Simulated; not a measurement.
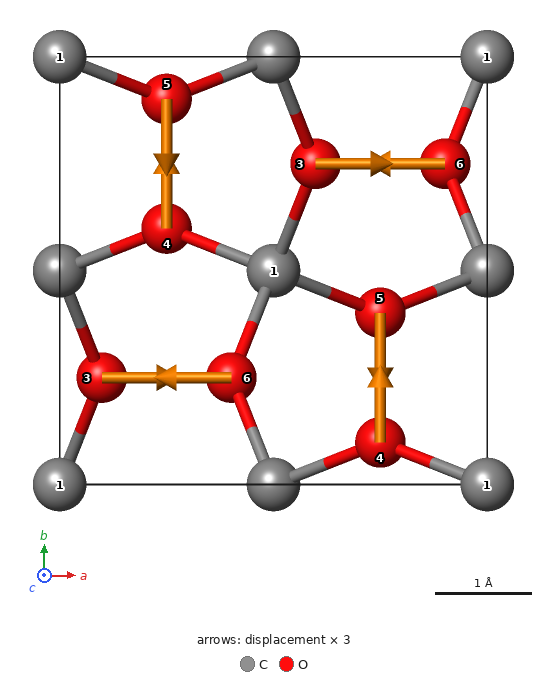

A relaxation of solid CO₂ (a generated structure, set up in I-42d) (coarse preliminary run). The starting structure is drawn; orange arrows show the displacements (the part carried along by the change of the cell is left out), magnified 3 times.

Style: ball-and-stick. Shown: the conventional cell (2 times the calculation's cell), along the c axis. Lengths and directions refer to the drawn axes.

Case: Si → C on all its sites, cell and atoms relaxed.

Theory: DFT LDA, scalar-relativistic, plane waves, PAW. Settings: plane-wave cutoff 420 eV; k-point mesh 6 × 6 × 6; occupations gaussian; smearing width 0.1 eV; no spin polarisation; cell and atoms relaxed; force threshold 0.05 eV/Å; at most 60 steps.

> Atoms of which element are displaced furthest, and by how much?

Oxygen: up to 0.27 Å, against 0.00 Å for carbon.

> What did the optimiser do to the structure, and how much energy did it gain?

The largest moves relative to the cell, 0.27 Å, are those of O atoms. C stays in place. The volume changes by −34.1 %, with a = b 4.490 → 3.869 Å (−13.8 %), c 6.640 → 5.895 Å (−11.2 %). Among the contacts that change: C–O 1.464 → 1.381 Å. Bond angles that change, for instance: C–O–C 144.8° → 123.4°, O–C–O 111.0° → 115.5°, O–C–O 108.7° → 106.5°. The space group stays I-42d (No. 122). After 6 accepted moves (8 points after the start) the energy has fallen by 524 meV per atom. Largest force component: 0.021 eV/Å at the start, 0.0014 eV/Å at the end. The pressure goes from −34.28 to 0.01 GPa. The SCF was repeated twice at an unchanged geometry on a basis and grid sized afresh for the cell, which shifted the energy by 7.2 meV per atom at most. The run took 45 s on 1 thread of Arm Neoverse V1, on a shared host, peak memory 0.34 GiB.
